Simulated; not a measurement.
# Phonon calculation, with input and output: Mg2Sn (part 1 of 2)

Mg2Sn (Fm-3m, 3 atoms in the cell), computed with DFT, r2SCAN, PAW with the program's default frozen-core files, scalar-relativistic; harmonic phonons by finite displacements, no spin polarisation.

The structure derives from an entry of the Crystallography Open Database. Its volume is 1.03 times that of the source entry. It belongs to a series of runs on one base structure; here: volume scaled by 1.030, PAW files.

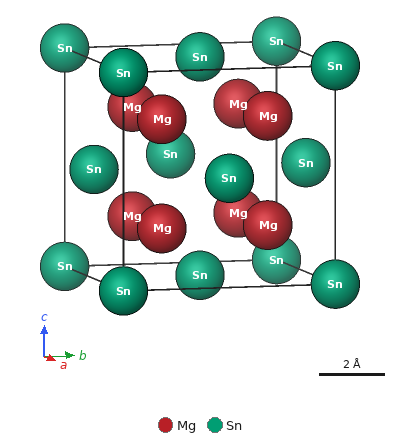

Figure 1. The structure (spheres-only view of the cell 4 times as large as that of the calculation, set on its symmetry axes, seen slightly off an axis).

## Input file
```yaml
crystal:
  lattice:
    - [0.0, 3.41449482284, 3.41449482284]
    - [3.41449482284, 0.0, 3.41449482284]
    - [3.41449482284, 3.41449482284, 0.0]
  atoms:
    - { symbol: Mg, position: [0.25, 0.25, 0.25] }
    - { symbol: Mg, position: [0.75, 0.75, 0.75] }
    - { symbol: Sn, position: [0.0, 0.0, 0.0] }
kpoints:
  mp_grid: { grid: [8, 8, 8] }
scf:
  occupations: { method: fixed }
hamiltonian:
  xc: r2scan
  pseudopotentials: { kind: paw }
phonons:
  qmesh: [2, 2, 2]
  qpath:
    path:
      - [0.0, 0.0, 0.0]
      - [0.5, 0.0, 0.5]
      - [0.625, 0.25, 0.625]
      - [0.375, 0.375, 0.75]
      - [0.0, 0.0, 0.0]
      - [0.5, 0.5, 0.5]
      - [0.5, 0.25, 0.75]
      - [0.5, 0.0, 0.5]
    npoints: 6
  temperatures: { t_min: 0, t_max: 1000, t_step: 100 }
```

Run on 2 threads of Arm Neoverse V2, 24 GiB of memory available, shared host.

Command:
```bash
dft run input.yaml --threads 2 --pin off --max-ram 6144MiB --backend cpu --events-out ev --progress --plain --runs-dir out
```

## The program's output
```
Warning: phonons: the dynamical matrix that this run interpolates holds no multipole term above the dipole-dipole one, and a site of this crystal is no centre of inversion, so its interpolated transverse optical and acoustic branches and sound speeds can stay off near Gamma, and the density of states and the thermodynamics with them. What a run solves at a wave vector of phonons.qpoints, Gamma apart, where the deck admits one, is free of this, and under fd what a larger phonons.supercell samples
Engine: dft, aarch64-unknown-linux-gnu
Pseudopotentials: kind: paw
Pseudopotential: Mg, paw, valence charge 10, recommended cutoff 500 eV (meta_gga), Mg.paw
Pseudopotential: Sn, paw, valence charge 14, recommended cutoff 500 eV (meta_gga), Sn.paw
Functional definition: r2SCAN
  parameter k0 = 0.174
  parameter k1 = 0.065
  parameter a1 = 4.9479
  exchange = r2scan_x(k0 = k0, k1 = k1, a1 = a1)
  correlation = r2scan_c
Crystal: 6 atoms, lattice volume = 159.235 Å³
Basis set: ecut = 500 eV, 4129 PW (Γ), FFT grids on a1, a2, −a1+a2+a3, exchange–correlation on 180×180×250 points (125 copies of the dense FFT grid, shifted against one another)
Bands: 41, of which v1, the nominal top of the filled ones, is band 34 counted from 1 (33 counted from 0)
Symmetry: 32 space group operations
k-points: 39 of 256
Non-local potential: Mg, projectors of the file, l = 0: 3, l = 1: 2, l = 2: 1
Non-local potential: Sn, projectors of the file, l = 0: 2, l = 1: 2, l = 2: 2, l = 3: 2
PAW form: soft (Blöchl's): semilocal exchange-correlation on the pseudo side does not see the compensation charge
PAW frozen core: Mg, regenerated for the run's functional (the file was generated under x = pbe(κ = 0.804, μ = 0.2195149727645171), c = pbe(β = 0.06672455060314922))
PAW frozen core: Sn, regenerated for the run's functional (the file was generated under x = pbe(κ = 0.804, μ = 0.2195149727645171), c = pbe(β = 0.06672455060314922))
PAW one-centre angular grid: Mg, 302 points (default); XC on 224 Gauss nodes
PAW one-centre angular grid: Sn, 590 points (default); XC on 249 of its mesh's 2787 points in the sphere
Initial density: handed on by an earlier stage of this run
Initial wavefunctions: those handed on with the density
Functional: x = r2scan, c = r2scan; τ floored in thin density (d = 2e-4 eV/Å³)
SCF iter   1: F=—  HF=-19784.449165 eV  |F-HF|=—  |Δ(HF+E_count)|=         —  Δρ=3.21e-8  dr2=2.14e-12  dr2_τ=2.25e-14  ethr=1.00e-12  ⟨swp⟩=3.0  Hψ=4369  notcnv=0
preconditioner: auto → Resta (q_TF=auto, 2.368 Å⁻¹)  ε∞=4.0  [insulator: Δε(μ)=0.144 eV  Ē_g=6.828 eV  n_scr=36 (ndim 8)  ℏωp=11.8 eV  f_vac=0.038  ε∞_Penn≈4.0]
SCF iter   2: F=-19784.449165 eV  HF=-19784.449165 eV  |F-HF|=7.28e-12  |Δ(HF+E_count)|=  7.28e-12  Δρ=2.10e-8  dr2=9.55e-13  dr2_τ=8.83e-15  ethr=1.00e-12  ⟨swp⟩=3.0  Hψ=3351  notcnv=0
SCF 1 converged in 2 iterations: F = -19784.449165 eV  dr2 = 9.55e-13
  greatest PAW one-centre occupation: 1.000 electrons in one spin orbital (limit 2), on the Mg atom at site 4 (counted from 0), in its partial waves of l = 0
iter 1 solved again at ethr=1.00e-12 eV; its pass at ethr=3.10e-3 eV (dr2=8.84e-13 eV) is discarded
SCF iter   1: F=—  HF=-19784.449165 eV  |F-HF|=—  |Δ(HF+E_count)|=         —  Δρ=2.10e-8  dr2=9.54e-13  dr2_τ=8.87e-15  ethr=1.00e-12  ⟨swp⟩=2.7  Hψ=5707  notcnv=0
SCF iter   2: F=-19784.449165 eV  HF=-19784.449165 eV  |F-HF|=7.28e-12  |Δ(HF+E_count)|=  7.28e-12  Δρ=1.36e-8  dr2=3.97e-13  dr2_τ=3.50e-15  ethr=1.00e-12  ⟨swp⟩=3.5  Hψ=3807  notcnv=0
SCF 2 converged in 2 iterations: F = -19784.449165 eV  dr2 = 3.97e-13
Crystal: 3 atoms, lattice volume = 79.618 Å³
Basis set: ecut = 500 eV, 2085 PW (Γ), exchange–correlation on 144×144×144 points (64 copies of the dense FFT grid, shifted against one another)
Bands: 21, of which v1, the nominal top of the filled ones, is band 17 counted from 1 (16 counted from 0)
Symmetry: 48 space group operations
k-points: 59 of 512 (irreducible under 8 space group operations, time reversal used)
Initial density: read from a saved state, or passed on in memory by an earlier SCF of this step, an earlier step, the calling program or the single point that the run made first
Initial wavefunctions: pseudopotential atomic-orbital guess
iter 1 solved again at ethr=3.23e-8 eV; its pass at ethr=3.10e-3 eV (dr2=1.10e-5 eV) is discarded
SCF iter   1: F=—  HF=-9892.224468 eV  |F-HF|=—  |Δ(HF+E_count)|=         —  Δρ=5.42e-7  dr2=2.33e-10  dr2_τ=9.06e-12  ethr=3.23e-8  ⟨swp⟩=3.9  Hψ=8491  notcnv=0  defer=111
eigensolver tolerance schedule: the retry pair's looser diagonalisation over-reported the residual by 47215.59 of it (diagonalisation noise at 0.97 of the residual, at the tolerance the schedule requests for it); recorded, not acted on — ethr = c·dr2/N_el stays at c = 1.0e-1
preconditioner: auto → none  [insulator: Δε(μ)=0.144 eV  Ē_g=7.136 eV  n_scr=14 (ndim 8)  ℏωp=11.8 eV  f_vac=0.037  ε∞_Penn≈3.7]
SCF iter   2: F=—  HF=-9892.224468 eV  |F-HF|=—  |Δ(HF+E_count)|=   1.00e-7  Δρ=5.39e-7  dr2=2.23e-10  dr2_τ=6.69e-12  ethr=1.00e-12  ⟨swp⟩=4.2  Hψ=3386  notcnv=0  defer=89
SCF iter   3: F=-9892.224468 eV  HF=-9892.224468 eV  |F-HF|=5.64e-11  |Δ(HF+E_count)|=  1.07e-10  Δρ=2.75e-7  dr2=4.80e-11  dr2_τ=1.27e-12  ethr=1.00e-12  ⟨swp⟩=5.2  Hψ=5094  notcnv=0
SCF 3 converged in 3 iterations: F = -9892.224468 eV  dr2 = 4.80e-11
  greatest PAW one-centre occupation: 1.000 electrons in one spin orbital (limit 2), on the Mg atom at site 1 (counted from 0), in its partial waves of l = 0
NSCF: frozen V_eff on 59 k-points
NSCF: frozen V_eff on 22 k-points
DFPT response loops at Γ: preconditioner auto → Resta (q_TF=auto, 2.368 Å⁻¹)  ε∞=20.4 (no band partly filled); β = 1.00, the filter's whole step (`scf.mixing.beta` (0.50) is not read by the response loops at its default; to damp them type it under 1.00, their step now; it binds the ground state too); Broyden in place of MSR1
── the response to a field inside a basis, on 8×8×8 k-points: an SCF that follows is theirs, and a resumed run solves both again ──
Bands: 18, of which v1, the nominal top of the filled ones, is band 17 counted from 1 (16 counted from 0)
k-points: 60 of 512 (irreducible under 12 space group operations)
Initial wavefunctions: pseudopotential atomic-orbital guess (no wavefunctions were taken with the density)
Eigensolver: Dense (60 Hₖ)
SCF iter   1: F=—  HF=-9892.218089 eV  |F-HF|=—  |Δ(HF+E_count)|=         —  Δρ=1.16e-4  dr2=2.32e-5  dr2_τ=4.53e-7  ethr=1.00e-1
preconditioner: auto → none  [insulator: Δε(μ)=0.332 eV  Ē_g=5.449 eV  n_scr=14 (ndim 8)  ℏωp=11.8 eV  f_vac=0.037  ε∞_Penn≈5.7]
SCF iter   2: F=—  HF=-9892.218087 eV  |F-HF|=—  |Δ(HF+E_count)|=   2.12e-6  Δρ=4.29e-5  dr2=1.55e-6  dr2_τ=6.24e-8  ethr=6.81e-8
SCF iter   3: F=—  HF=-9892.218087 eV  |F-HF|=—  |Δ(HF+E_count)|=   1.01e-7  Δρ=1.69e-5  dr2=1.85e-7  dr2_τ=4.31e-9  ethr=4.57e-9
SCF iter   4: F=-9892.218087 eV  HF=-9892.218087 eV  |F-HF|=6.49e-9  |Δ(HF+E_count)|=   3.19e-8  Δρ=4.31e-6  dr2=6.60e-9  dr2_τ=1.66e-10  ethr=5.45e-10
SCF 1 converged in 4 iterations: F = -9892.218087 eV  dr2 = 6.60e-9
DFPT response loops at Γ: preconditioner auto → Resta (q_TF=auto, 2.368 Å⁻¹)  ε∞=13.4 (no band partly filled); β = 1.00, the filter's whole step (`scf.mixing.beta` (0.50) is not read by the response loops at its default; to damp them type it under 1.00, their step now; it binds the ground state too); Broyden in place of MSR1
Symmetry: 2 space group operations
k-points: 78 of 256 (time reversal used)
iter 1 solved again at ethr=4.80e-8 eV; its pass at ethr=3.10e-3 eV (dr2=3.27e-5 eV) is discarded
SCF iter   1: F=—  HF=-19784.449153 eV  |F-HF|=—  |Δ(HF+E_count)|=         —  Δρ=3.38e-5  dr2=3.98e-6  dr2_τ=6.78e-8  ethr=4.80e-8  ⟨swp⟩=3.0  Hψ=12154  notcnv=0  defer=332
SCF iter   2: F=—  HF=-19784.449150 eV  |F-HF|=—  |Δ(HF+E_count)|=   2.28e-6  Δρ=1.87e-5  dr2=1.06e-6  dr2_τ=1.40e-8  ethr=5.85e-9  ⟨swp⟩=2.1  Hψ=3880  notcnv=0  defer=144
SCF iter   3: F=—  HF=-19784.449150 eV  |F-HF|=—  |Δ(HF+E_count)|=   9.86e-8  Δρ=4.34e-6  dr2=3.82e-8  dr2_τ=1.44e-9  ethr=1.57e-9  ⟨swp⟩=2.0  Hψ=3915  notcnv=0  defer=144
SCF iter   4: F=—  HF=-19784.449150 eV  |F-HF|=—  |Δ(HF+E_count)|=   3.24e-8  Δρ=1.33e-6  dr2=2.95e-9  dr2_τ=4.23e-11  ethr=5.62e-11  ⟨swp⟩=2.7  Hψ=5094  notcnv=0  defer=144
SCF iter   5: F=—  HF=-19784.449150 eV  |F-HF|=—  |Δ(HF+E_count)|=   2.75e-9  Δρ=2.68e-7  dr2=1.35e-10  dr2_τ=8.89e-12  ethr=4.34e-12  ⟨swp⟩=2.1  Hψ=4605  notcnv=0  defer=144
SCF iter   6: F=—  HF=-19784.449150 eV  |F-HF|=—  |Δ(HF+E_count)|=  5.82e-11  Δρ=9.75e-8  dr2=2.05e-11  dr2_τ=7.40e-13  ethr=1.00e-12  ⟨swp⟩=2.3  Hψ=4231  notcnv=0  defer=144
SCF iter   7: F=-19784.449150 eV  HF=-19784.449150 eV  |F-HF|=3.64e-12  |Δ(HF+E_count)|=  1.09e-11  Δρ=3.02e-8  dr2=2.09e-12  dr2_τ=5.96e-14  ethr=1.00e-12  ⟨swp⟩=6.0  Hψ=13294  notcnv=0
SCF 2 converged in 7 iterations: F = -19784.449150 eV  dr2 = 2.09e-12
Symmetry: 1 space group operations
k-points: 132 of 256 (time reversal used)
iter 1 solved again at ethr=4.02e-9 eV; its pass at ethr=3.10e-3 eV (dr2=2.73e-6 eV) is discarded
SCF iter   1: F=—  HF=-19784.449155 eV  |F-HF|=—  |Δ(HF+E_count)|=         —  Δρ=2.51e-5  dr2=2.54e-6  dr2_τ=5.46e-8  ethr=4.02e-9  ⟨swp⟩=3.0  Hψ=21694  notcnv=0  defer=247
preconditioner: auto → Resta (q_TF=auto, 2.368 Å⁻¹)  ε∞=4.0  [insulator: Δε(μ)=0.142 eV  Ē_g=6.828 eV  n_scr=36 (ndim 8)  ℏωp=11.8 eV  f_vac=0.038  ε∞_Penn≈4.0]
SCF iter   2: F=—  HF=-19784.449155 eV  |F-HF|=—  |Δ(HF+E_count)|=   2.55e-7  Δρ=1.38e-5  dr2=6.81e-7  dr2_τ=8.83e-9  ethr=3.73e-9  ⟨swp⟩=2.0  Hψ=5913  notcnv=0  defer=247
SCF iter   3: F=—  HF=-19784.449155 eV  |F-HF|=—  |Δ(HF+E_count)|=   2.35e-8  Δρ=2.87e-6  dr2=1.84e-8  dr2_τ=7.08e-10  ethr=1.00e-9  ⟨swp⟩=2.0  Hψ=6220  notcnv=0  defer=247
SCF iter   4: F=—  HF=-19784.449155 eV  |F-HF|=—  |Δ(HF+E_count)|=   1.80e-8  Δρ=9.00e-7  dr2=1.32e-9  dr2_τ=2.99e-11  ethr=2.70e-11  ⟨swp⟩=2.0  Hψ=9097  notcnv=0  defer=247
SCF iter   5: F=—  HF=-19784.449155 eV  |F-HF|=—  |Δ(HF+E_count)|=   1.10e-9  Δρ=2.04e-7  dr2=6.87e-11  dr2_τ=4.50e-12  ethr=1.93e-12  ⟨swp⟩=2.0  Hψ=7551  notcnv=0  defer=247
SCF iter   6: F=—  HF=-19784.449155 eV  |F-HF|=—  |Δ(HF+E_count)|=  1.82e-11  Δρ=6.15e-8  dr2=8.37e-12  dr2_τ=1.51e-13  ethr=1.00e-12  ⟨swp⟩=6.2  Hψ=22883  notcnv=0
SCF iter   7: F=-19784.449155 eV  HF=-19784.449155 eV  |F-HF|=7.28e-12  |Δ(HF+E_count)|=  7.28e-12  Δρ=2.30e-8  dr2=1.15e-12  dr2_τ=3.81e-14  ethr=1.00e-12  ⟨swp⟩=6.0  Hψ=21750  notcnv=0
SCF 3 converged in 7 iterations: F = -19784.449155 eV  dr2 = 1.15e-12
  greatest PAW one-centre occupation: 1.000 electrons in one spin orbital (limit 2), on the Mg atom at site 0 (counted from 0), in its partial waves of l = 0
Basis set: ecut = 500 eV, 4121 PW (Γ), FFT grids on a1, a2, −a2+a3, exchange–correlation on 180×180×320 points (125 copies of the dense FFT grid, shifted against one another)
Symmetry: 24 space group operations
k-points: 35 of 256
SCF iter   1: F=—  HF=-19784.449165 eV  |F-HF|=—  |Δ(HF+E_count)|=         —  Δρ=3.25e-8  dr2=2.27e-12  dr2_τ=2.35e-14  ethr=1.00e-12  ⟨swp⟩=3.0  Hψ=3918  notcnv=0
preconditioner: auto → Resta (q_TF=auto, 2.368 Å⁻¹)  ε∞=4.0  [insulator: Δε(μ)=0.144 eV  Ē_g=6.817 eV  n_scr=28 (ndim 8)  ℏωp=11.8 eV  f_vac=0.038  ε∞_Penn≈4.0]
SCF iter   2: F=-19784.449165 eV  HF=-19784.449165 eV  |F-HF|=1.46e-11  |Δ(HF+E_count)|=    0.00e0  Δρ=2.13e-8  dr2=1.02e-12  dr2_τ=8.76e-15  ethr=1.00e-12  ⟨swp⟩=3.0  Hψ=3004  notcnv=0
SCF 4 converged in 2 iterations: F = -19784.449165 eV  dr2 = 1.02e-12
iter 1 solved again at ethr=4.65e-8 eV; its pass at ethr=3.10e-3 eV (dr2=3.16e-5 eV) is discarded
SCF iter   1: F=—  HF=-19784.449146 eV  |F-HF|=—  |Δ(HF+E_count)|=         —  Δρ=3.34e-5  dr2=3.82e-6  dr2_τ=6.91e-8  ethr=4.65e-8  ⟨swp⟩=3.0  Hψ=12178  notcnv=0  defer=329
preconditioner: auto → Resta (q_TF=auto, 2.368 Å⁻¹)  ε∞=4.0  [insulator: Δε(μ)=0.144 eV  Ē_g=6.818 eV  n_scr=28 (ndim 8)  ℏωp=11.8 eV  f_vac=0.038  ε∞_Penn≈4.0]
SCF iter   2: F=—  HF=-19784.449150 eV  |F-HF|=—  |Δ(HF+E_count)|=   4.54e-6  Δρ=1.86e-5  dr2=1.10e-6  dr2_τ=1.35e-8  ethr=5.62e-9  ⟨swp⟩=2.1  Hψ=3644  notcnv=0  defer=153
SCF iter   3: F=—  HF=-19784.449150 eV  |F-HF|=—  |Δ(HF+E_count)|=   7.70e-8  Δρ=3.95e-6  dr2=3.24e-8  dr2_τ=1.56e-9  ethr=1.62e-9  ⟨swp⟩=2.1  Hψ=3827  notcnv=0  defer=153
SCF iter   4: F=—  HF=-19784.449150 eV  |F-HF|=—  |Δ(HF+E_count)|=   3.17e-8  Δρ=1.33e-6  dr2=3.15e-9  dr2_τ=3.46e-11  ethr=4.76e-11  ⟨swp⟩=2.7  Hψ=5108  notcnv=0  defer=153
SCF iter   5: F=—  HF=-19784.449150 eV  |F-HF|=—  |Δ(HF+E_count)|=   2.82e-9  Δρ=2.62e-7  dr2=1.25e-10  dr2_τ=3.84e-12  ethr=4.63e-12  ⟨swp⟩=2.0  Hψ=4523  notcnv=0  defer=153
SCF iter   6: F=—  HF=-19784.449150 eV  |F-HF|=—  |Δ(HF+E_count)|=  5.46e-11  Δρ=8.71e-8  dr2=1.97e-11  dr2_τ=1.24e-13  ethr=1.00e-12  ⟨swp⟩=2.1  Hψ=3839  notcnv=0  defer=153
SCF iter   7: F=-19784.449150 eV  HF=-19784.449150 eV  |F-HF|=7.28e-12  |Δ(HF+E_count)|=  1.46e-11  Δρ=3.18e-8  dr2=2.17e-12  dr2_τ=7.31e-14  ethr=1.00e-12  ⟨swp⟩=6.0  Hψ=13479  notcnv=0
SCF 5 converged in 7 iterations: F = -19784.449150 eV  dr2 = 2.17e-12
iter 1 solved again at ethr=5.06e-9 eV; its pass at ethr=3.10e-3 eV (dr2=3.44e-6 eV) is discarded
```

Run time: the r2SCAN phonon run behind this took 5.2 min of wall time on 2 threads of Arm Neoverse V2. The machine was shared, so the time is rough. The program was a development build.
